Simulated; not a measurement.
## Run report: HfO2, single-point calculation

HfO2 (6 atoms in the cell), computed with DFT PBEsol, scalar-relativistic, plane waves, PAW, PAW set soft_1, no spin polarisation.

The structure derives from a Materials Project entry. Figures and captions count atoms from 1; the log counts them from 0 in places.

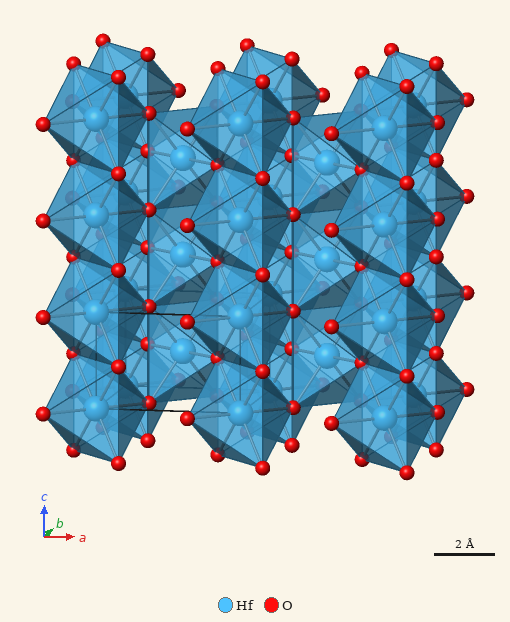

The structure as given in the input (polyhedral view of the cell of the calculation, repeated 2 × 1 × 3, seen slightly off an axis; polyhedra are completed across the faces of the cell). An atom can appear more than once, as a periodic image.

### Input
```yaml
crystal:
  lattice:
    - [4.9515530954, 0.0, 0.0]
    - [0.0, 4.9515530954, 0.0]
    - [0.0, 0.0, 3.2904374695]
  atoms:
    - { symbol: Hf, position: [0.0, 0.0, 0.0] }
    - { symbol: Hf, position: [0.5, 0.5, 0.5] }
    - { symbol: O, position: [0.1949828631, 0.8050171369, 0.4866051246] }
    - { symbol: O, position: [0.3050171369, 0.3050171369, 0.0] }
    - { symbol: O, position: [0.6949828631, 0.6949828631, 0.0] }
    - { symbol: O, position: [0.8050171369, 0.1949828631, 0.5133948754] }
basis:
  ecutwfc: 520.0
kpoints:
  mp_grid: { grid: [6, 6, 8] }
hamiltonian:
  xc: pbesol
  pseudopotentials: { kind: paw, paw: { folder: soft_1 } }
scf:
  occupations: { method: gaussian, width: 0.05 }
output:
  forces: true
  stress: true
  eigenvalues: true
  write_density: true
  write_potential: true
  elf: true
  volumetric_format: npy
```

Machine: 2 threads of Arm Neoverse N1, 98 GiB of memory available, shared host.

Launched with:
```bash
dft run input.yaml --threads 2 --pin off --max-ram 4096MiB --backend cpu --events-out ev --progress --plain --runs-dir out
```

### The program's output
```
Warning: [file] the record states the generating functional pbe (its physics header spells it `PBE`), which answers neither for hamiltonian.xc's functional nor for the pbesol family's — results may be inconsistent (PPs are generated against a specific XC)
Warning: [file] the record states the generating functional pbe (its physics header spells it `PBE`), which answers neither for hamiltonian.xc's functional nor for the pbesol family's — results may be inconsistent (PPs are generated against a specific XC)
Engine: dft, aarch64-unknown-linux-gnu
Pseudopotentials: kind: paw
Pseudopotential: Hf, paw, valence charge 26, recommended cutoff 420 eV (normal), [file]
Pseudopotential: O, paw, valence charge 6, recommended cutoff 420 eV (normal), [file]
Functional definition: PBEsol
  exchange = pbesol_x
  correlation = pbesol_c
Crystal: 6 atoms, lattice volume = 80.675 Å³
Basis set: ecut = 520 eV, 2145 PW (Γ), exchange–correlation on 80×80×50 points (8 copies of the dense FFT grid, shifted against one another)
Bands: 46, of which v1, the nominal top of the filled ones, is band 38 counted from 1 (37 counted from 0)
Symmetry: 4 space group operations
Space group: C2/m (ITA 12), of the structure as read, at distance tolerance 4.3e-5 Å
k-points: 89 of 288
Non-local potential: Hf, projectors of the file, l = 0: 3, l = 1: 2, l = 2: 2, l = 3: 3
Non-local potential: O, projectors of the file, l = 0: 2, l = 1: 2, l = 2: 1
PAW form: soft (Blöchl's): semilocal exchange-correlation on the pseudo side does not see the compensation charge
PAW frozen core: Hf, regenerated for the run's functional, and the local potential with it (the file was generated under x = pbe(κ = 0.804, μ = 0.2195149727645171), c = pbe(β = 0.06672455060314922))
PAW frozen core: O, regenerated for the run's functional, and the local potential with it (the file was generated under x = pbe(κ = 0.804, μ = 0.2195149727645171), c = pbe(β = 0.06672455060314922))
PAW one-centre angular grid: Hf, 590 points (default); XC on 64 Gauss nodes
PAW one-centre angular grid: O, 110 points (default); XC on 64 Gauss nodes
Initial density: superposition of atomic densities (chi_scale 0.1, normalization cell, long waves kept (reshape's long-wave potential 0.00 eV rms))
Initial wavefunctions: pseudopotential atomic-orbital guess
Functional: x = pbesol(κ = 0.804, μ = 0.12345679012345678), c = pbesol(β = 0.046)
SCF iter   1: F=—  HF=-33452.953059 eV  |F-HF|=—  |Δ(HF+E_count)|=         —  Δρ=8.84e-2  dr2=4.91e0  ethr=3.10e-3  ⟨swp⟩=5.6  Hψ=13288  notcnv=0
preconditioner: auto → Resta (q_TF=auto, 2.701 Å⁻¹)  ε∞=4.5  [insulator: Δε(μ)=2.575 eV  Ē_g=18.643 eV  σ=0.050 eV  W_gap=1.00  n_scr=30 (ndim 8)  ℏωp=35.1 eV  f_vac=0.024  D(μ)=0.00/eV (n_scr^D=0)  ε∞_Penn≈4.5]
SCF iter   2: F=—  HF=-33451.836185 eV  |F-HF|=—  |Δ(HF+E_count)|=    1.12e0  Δρ=3.83e-2  dr2=1.08e0  ethr=3.10e-3  ⟨swp⟩=3.0  Hψ=8901  notcnv=0  defer=155
SCF iter   3: F=—  HF=-33451.551425 eV  |F-HF|=—  |Δ(HF+E_count)|=   2.85e-1  Δρ=2.14e-2  dr2=3.40e-1  ethr=1.43e-3  ⟨swp⟩=2.0  Hψ=6810  notcnv=0  defer=155
SCF iter   4: F=—  HF=-33451.496566 eV  |F-HF|=—  |Δ(HF+E_count)|=   5.49e-2  Δρ=7.96e-3  dr2=2.80e-2  ethr=4.48e-4  ⟨swp⟩=2.7  Hψ=8051  notcnv=0  defer=155
SCF iter   5: F=—  HF=-33451.507675 eV  |F-HF|=—  |Δ(HF+E_count)|=   1.11e-2  Δρ=2.77e-3  dr2=8.43e-3  ethr=3.68e-5  ⟨swp⟩=2.0  Hψ=7230  notcnv=0  defer=149
SCF iter   6: F=—  HF=-33451.504546 eV  |F-HF|=—  |Δ(HF+E_count)|=   3.13e-3  Δρ=9.51e-4  dr2=5.63e-4  ethr=1.11e-5  ⟨swp⟩=2.0  Hψ=7337  notcnv=0  defer=149
SCF iter   7: F=—  HF=-33451.505014 eV  |F-HF|=—  |Δ(HF+E_count)|=   4.68e-4  Δρ=4.51e-4  dr2=1.33e-4  ethr=7.41e-7  ⟨swp⟩=2.0  Hψ=7382  notcnv=0  defer=149
SCF iter   8: F=—  HF=-33451.505032 eV  |F-HF|=—  |Δ(HF+E_count)|=   1.82e-5  Δρ=8.08e-5  dr2=5.12e-6  ethr=1.75e-7  ⟨swp⟩=2.0  Hψ=7323  notcnv=0  defer=149
SCF iter   9: F=—  HF=-33451.505056 eV  |F-HF|=—  |Δ(HF+E_count)|=   2.44e-5  Δρ=5.63e-5  dr2=2.14e-6  ethr=6.74e-9  ⟨swp⟩=2.0  Hψ=7449  notcnv=0  defer=149
SCF iter  10: F=-33451.505055 eV  HF=-33451.505055 eV  |F-HF|=6.90e-8  |Δ(HF+E_count)|=   1.72e-6  Δρ=1.24e-5  dr2=8.39e-8  ethr=1.32e-10  ⟨swp⟩=13.8  Hψ=34373  notcnv=0
SCF 1 converged in 10 iterations: F = -33451.505055 eV  dr2 = 8.39e-8
  greatest PAW one-centre occupation: 0.999 electrons in one spin orbital (limit 2), on the Hf atom at site 1 (counted from 0), in its partial waves of l = 3
```

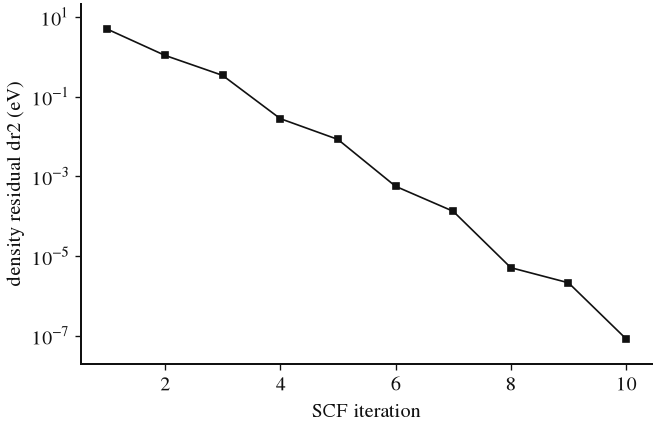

Convergence of the self-consistent field: density residual dr2 against the SCF iteration. The residual falls at every step.

```
SCF converged after 10 iterations
Free energy (F): -33451.505055 eV
Harris-Foulkes:  -33451.505055 eV  (|F-HF|=6.90e-8)
Internal energy: -33451.505055 eV  (E = F + TS)
E sigma→0 (E₀):  -33451.505055 eV
Fermi energy:    11.993807 eV
--- Per-component energies (eV) ---
  E_band       = -307.715707
  E_kinetic    = 1468.784129
  E_local      = -15895.134294  (includes V_loc(G=0)·N_el)
  E_nonlocal   = 352.270362
  E_hartree    = 7466.881820
  E_xc         = -806.359800
  E_vxc        = -864.771879  (∫ρ·V_xc dr)
  E_paw        = -15784.048613  (= ΣΔE_a)
  E_vpaw       = -302.638020  (= ΣTr[D̂ρ^β])
  E_aug_tail   = 0.001090  (compensation charges beyond the density's cutoff)
  E_ewald      = -10256.543014
  E_core_change = 2.643264  (= ΣΔE_core)
  E_smearing   = -0.000000  (= −TS)
  E_closure    = -0.000000  (closes the sum)
  Σ components = -33451.505055   (vs F -33451.505055, Δ=0.00e0)
--- Forces (eV/Å), atoms counted from 1 ---
  atom   1  Hf    -0.00000000    -0.00000000     0.00000000
  atom   2  Hf     0.00000000     0.00000000     0.00000000
  atom   3  O     -0.13438857     0.13438857     0.43938798
  atom   4  O      0.16423276     0.16423276     0.00000000
  atom   5  O     -0.16423276    -0.16423276     0.00000000
  atom   6  O      0.13438857    -0.13438857    -0.43938798
  max |Σ_I F_I| component: 5.55e-17 eV/Å
--- Stress (GPa, compression-positive) ---
      -13.035140      -0.092938       0.814482
       -0.092938     -13.035140      -0.814482
        0.814482      -0.814482     -16.991879
  P = ⅓ Tr σ = -14.3541 GPa (-143.541 kbar)
--- Band table (eV; the first three rows and the last of 89) ---
  k-point 0: bands = ["-50.5881", "-50.5773", "-19.4020", "-19.4009", "-19.1889", "-19.1850", "-19.0882", "-19.0439", "-7.1197", "-6.3799", "-5.5143", "-5.5116", "-0.4817", "-0.4813", "-0.4750", "-0.4610", "-0.4558", "-0.4523", "-0.4519", "-0.4452", "-0.4333", "-0.4214", "-0.4113", "-0.4030", "-0.3294", "-0.3259", "4.8728", "5.4622", "6.2026", "6.8583", "6.8613", "8.3858", "8.3894", "8.5919", "9.4877", "9.7536", "9.7553", "10.1819", "13.8057", "13.9922", "15.0128", "15.3426", "15.3427", "15.7024", "17.4168", "17.6927"]
  k-point 1: bands = ["-50.5859", "-50.5753", "-19.3828", "-19.3818", "-19.1876", "-19.1838", "-19.1576", "-19.1180", "-6.9682", "-6.2773", "-5.5948", "-5.5918", "-0.4788", "-0.4784", "-0.4705", "-0.4583", "-0.4558", "-0.4514", "-0.4495", "-0.4452", "-0.4355", "-0.4239", "-0.4155", "-0.4067", "-0.3404", "-0.3375", "5.1053", "5.6334", "6.3532", "6.8251", "6.8280", "8.1700", "8.5748", "8.5758", "8.9586", "9.5613", "9.5630", "10.0924", "14.1055", "14.4487", "14.9124", "15.2990", "15.3026", "16.0692", "17.2217", "17.9585"]
  k-point 2: bands = ["-50.5804", "-50.5705", "-19.3344", "-19.3332", "-19.3195", "-19.2915", "-19.1866", "-19.1835", "-6.5905", "-6.0480", "-5.7866", "-5.7817", "-0.4709", "-0.4708", "-0.4580", "-0.4561", "-0.4527", "-0.4510", "-0.4446", "-0.4442", "-0.4407", "-0.4298", "-0.4285", "-0.4041", "-0.3653", "-0.3641", "5.7150", "6.0437", "6.7874", "6.8536", "6.8631", "7.3354", "7.9668", "8.9044", "8.9065", "9.0662", "9.0663", "9.7640", "14.6930", "14.7786", "15.2321", "15.3770", "15.3993", "16.7034", "17.0696", "18.5834"]
  k-point 88: bands = ["-50.5726", "-50.5637", "-19.5349", "-19.5308", "-19.2303", "-19.2275", "-19.2248", "-19.2196", "-6.1078", "-6.1020", "-5.8220", "-5.8183", "-0.4608", "-0.4601", "-0.4570", "-0.4517", "-0.4516", "-0.4470", "-0.4466", "-0.4435", "-0.4375", "-0.4349", "-0.4106", "-0.4026", "-0.3980", "-0.3897", "6.1698", "6.1782", "6.4210", "6.4313", "7.2118", "7.2234", "8.1649", "8.1696", "9.2067", "9.2081", "9.6757", "9.6763", "14.9370", "14.9425", "15.5647", "15.5872", "16.1000", "16.1170", "18.7156", "18.7646"]
```

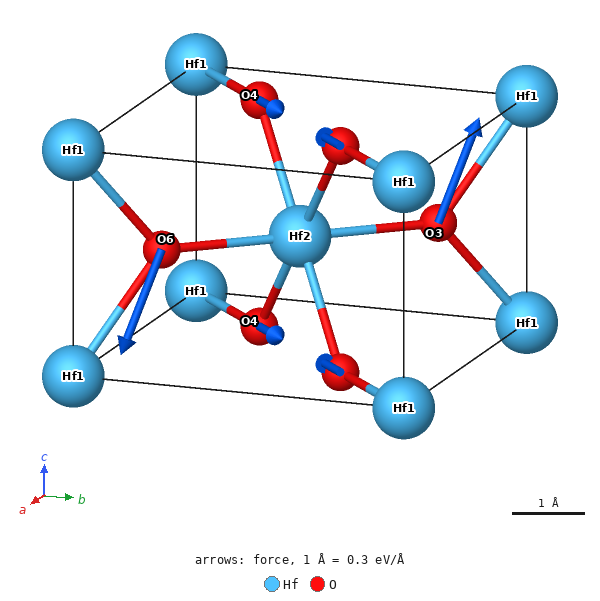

Forces on the atoms as blue arrows (ball-and-stick view of the cell of the calculation, seen slightly off an axis; atoms are numbered from 1 in the order of the input). The largest act on O3, O6 (0.48 eV/Å); O4, O5 (0.23 eV/Å). The geometry is not a stationary point of this energy.

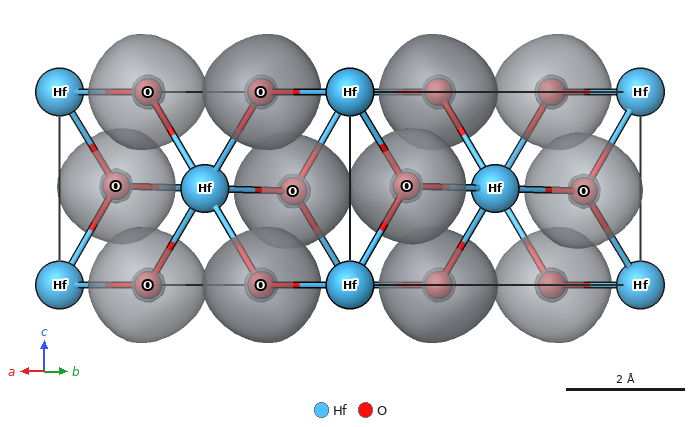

Isosurface of the ELF at 0.6 (grey), seen along [110]. Core shells and regions of very low density are left out. Sticks mark near contacts. The outline is the cell set on symmetry axes. Profiles from the grid: Hf–O (2.10 Å): the ELF peaks at about 0.80 in the valence shell of O, 0.6 Å from its nucleus, and drops to about 0.20 between the two atoms. Hf–O (2.17 Å): the ELF peaks at about 0.80 in the valence shell of O, 0.6 Å from its nucleus, and drops to about 0.15 between the two atoms. The plotted fields are those of the smooth pseudo-waves, so they aren't physical inside the PAW spheres.

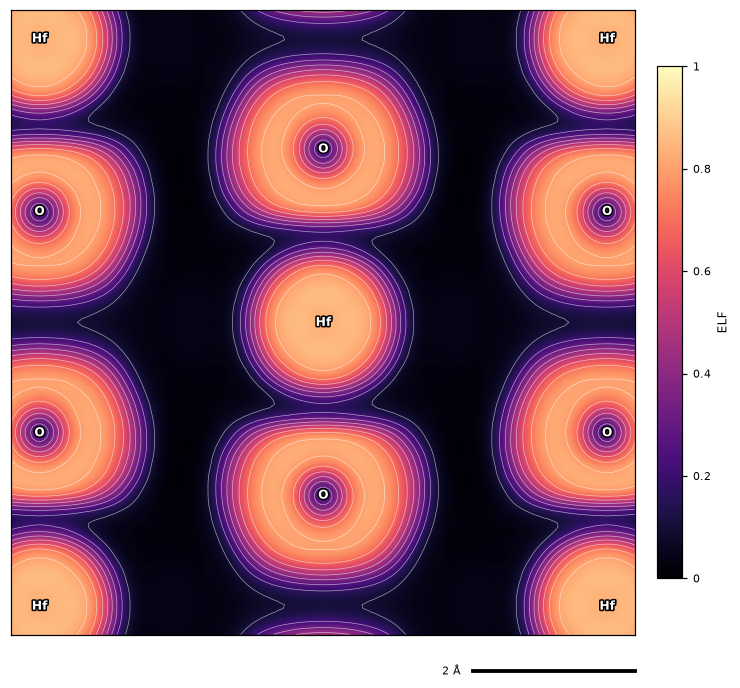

ELF on the (001) plane of the conventional cell. The section cuts through Hf and O sites. The strong features right at Hf lie inside the PAW spheres (semicore, d or f shells) and say nothing about bonding.

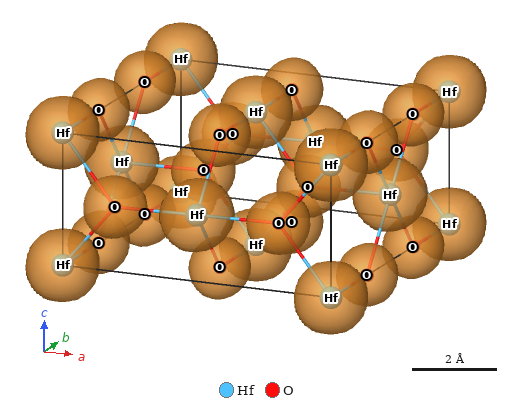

Isosurface of the valence electron density at 1 e/Å³ (orange), seen slightly off an axis. Sticks mark near contacts. The outline is the cell set on symmetry axes. At this value the density breaks into separate islands; it holds about 80 % of the electrons treated as valence (semicore included). It is pinched off along the Hf–O (2.10 Å) and Hf–O (2.17 Å) contacts. On the grid the lowest density along these lines, outside the cores, is 0.66 e/Å³ (Hf–O, 2.10 Å) and 0.57 e/Å³ (Hf–O, 2.17 Å).

### Results in brief

| quantity | value |
| --- | --- |
| outcome | converged |
| space group (tolerance 0.01 Å) | C2/m (12) |
| electrons treated | 76 |
| free energy | −33451.5051 eV |
| Fermi energy | 11.994 eV |
| gap on the k-point mesh | 3.62 eV |
| pressure | −14.35 GPa |
| largest force (length of the vector) | 0.479 eV/Å |
| wall time | 40 s (CPU time 79 s) |
| peak memory | 0.57 GiB |

### Notes

The program warns: the PAW datasets were made with another functional. Spin–orbit coupling is left out, which matters for Hf. The cell is under a tension of 14.4 GPa at this level, so it is not at its volume of zero pressure.
